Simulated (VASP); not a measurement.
Input of the run:

POSCAR:
```
HfPbO3
1.0
    4.1554810000      0.0000000000      0.0000000000
    0.0000000000      4.1554810000      0.0000000000
    0.0000000000      0.0000000000      4.1554810000
Pb Hf O
1 1 3
Direct
    0.0000000000      0.0000000000      0.0000000000
    0.5000000000      0.5000000000      0.5000000000
    0.5000000000      0.5000000000      0.0000000000
    0.5000000000      0.0000000000      0.5000000000
    0.0000000000      0.5000000000      0.5000000000
```

INCAR.step1:
```
SYSTEM = HfPbO3
PREC = Accurate
ENCUT = 520
EDIFF = 1E-5
ISMEAR = 0
SIGMA = 0.02
LREAL = .FALSE.
LASPH = .TRUE.
NELM = 100
ALGO = Normal
ISIF = 2
LWAVE = .TRUE.
LCHARG = .FALSE.
LMAXMIX = 4
NBANDS = 29
GGA = PE
KPAR = 4
```

INCAR.step2:
```
SYSTEM = HfPbO3
PREC = Accurate
ENCUT = 520
EDIFF = 1E-7
ISMEAR = 0
SIGMA = 0.02
LREAL = .FALSE.
LASPH = .TRUE.
NELM = 100
ALGO = Normal
ISIF = 2
LWAVE = .FALSE.
LCHARG = .FALSE.
LMAXMIX = 4
GGA = PE
LHFCALC = .TRUE.
AEXX = 0.25
PRECFOCK = Fast
HFRCUT = -1
NBANDS = 29
ISTART = 1
KPAR = 4
```

KPOINTS:
```
regular mesh
0
G
  4 4 4
  0 0 0
```

KPOINTS_OPT:
```
path GXMGRX,MR
8
line-mode
reciprocal
 0.0000000000  0.0000000000  0.0000000000  G
 0.0000000000  0.5000000000  0.0000000000  X

 0.0000000000  0.5000000000  0.0000000000  X
 0.5000000000  0.5000000000  0.0000000000  M

 0.5000000000  0.5000000000  0.0000000000  M
 0.0000000000  0.0000000000  0.0000000000  G

 0.0000000000  0.0000000000  0.0000000000  G
 0.5000000000  0.5000000000  0.5000000000  R

 0.5000000000  0.5000000000  0.5000000000  R
 0.0000000000  0.5000000000  0.0000000000  X

 0.5000000000  0.5000000000  0.0000000000  M
 0.5000000000  0.5000000000  0.5000000000  R
```

System: cubic perovskite-type HfPbO$_{3}$, space group Pm-3m, 5 atoms in the cell.

Method: PBE0, VASP PAW PBE potentials, release 64 (Pb_d, Hf_pv, O), no spin polarisation, no spin-orbit coupling, 4×4×4 k mesh, 520 eV cutoff, Gaussian smearing of 0.02 eV (VASP 6.6.1).

What will the band structure look like? The path is Γ–X–M–Γ–R–X|M–R.

The bands leave a gap. The gap along this path is 4.19 eV and direct: both edges lie at X. The top valence level at X is a single band, not degenerate (spin aside). The direct gaps are 7.05 eV at Γ, 6.47 eV at M and 4.19 eV at X.

The PAW data sets were made with another functional. Spin-orbit coupling is left out, which matters for Pb and Hf. The k mesh is thin for exact exchange. The cell is at −5 GPa in this functional. HfPbO3 is cubic only at high temperature; at room temperature it is distorted.

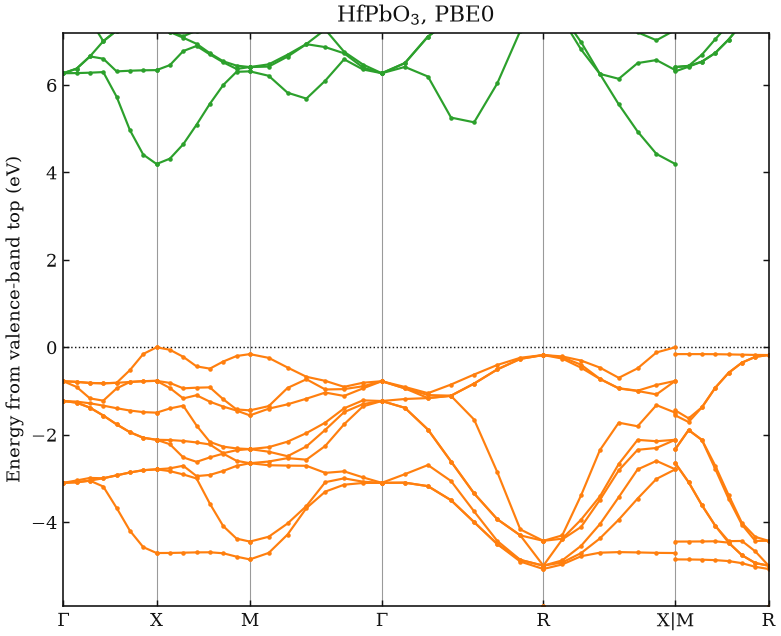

Band structure. Energies are counted from the top of the valence band.

Time and hardware: the PBE0 band structure behind this (5 atoms in its input) took 17 min of wall time on 4 MPI ranks of Intel Xeon 6975P-C (Granite Rapids). Command: `mpirun -np 4 vasp_std > vasp.out`. The host was shared, so the time is rough.
